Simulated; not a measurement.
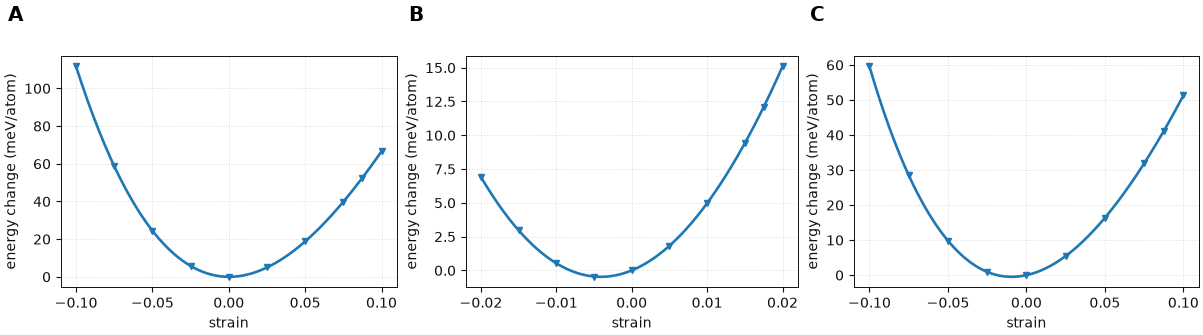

Each panel shows the energy change against strain for one of these solids: Al₂Cu, Fm-3m (No. 225), 15.6 Å³/atom, strain pattern [0, 0, 1, 0, 0, 0]; Cu, I4/mmm (No. 139), 11.5 Å³/atom, strain pattern [0, 1, 0, 0, 0, 0]; Ir, Fm-3m (No. 225), 14.1 Å³/atom, strain pattern [0, 1, 0, 0, 0, 0].

Method: homogeneous strain of a crystal along one Voigt pattern with engineering shear, fractional coordinates fixed, by plane-wave density functional theory with PAW datasets, free energies less that of the undisturbed cell; scalar-relativistic. Level: PBEsol, no spin polarisation.

Which panel belongs to which solid?

Answer. A is Al₂Cu (energy change from 0 meV/atom to 112 meV/atom); B is Ir (energy change from −0.45 meV/atom to 15.09 meV/atom); C is Cu (energy change from 0.00 meV/atom to 59.56 meV/atom).

For Cu, limits of the calculation: reference crystal is not relaxed.

For Ir, limits of the calculation: reference crystal is not relaxed.

Timing: 30 of the runs behind this (PBEsol single point) took 3.3 to 20 s of wall time each (median 7.8 s), on one thread of various AMD EPYC, Arm Neoverse and Intel Xeon processors. The hosts were shared with other jobs. The program was a development build.
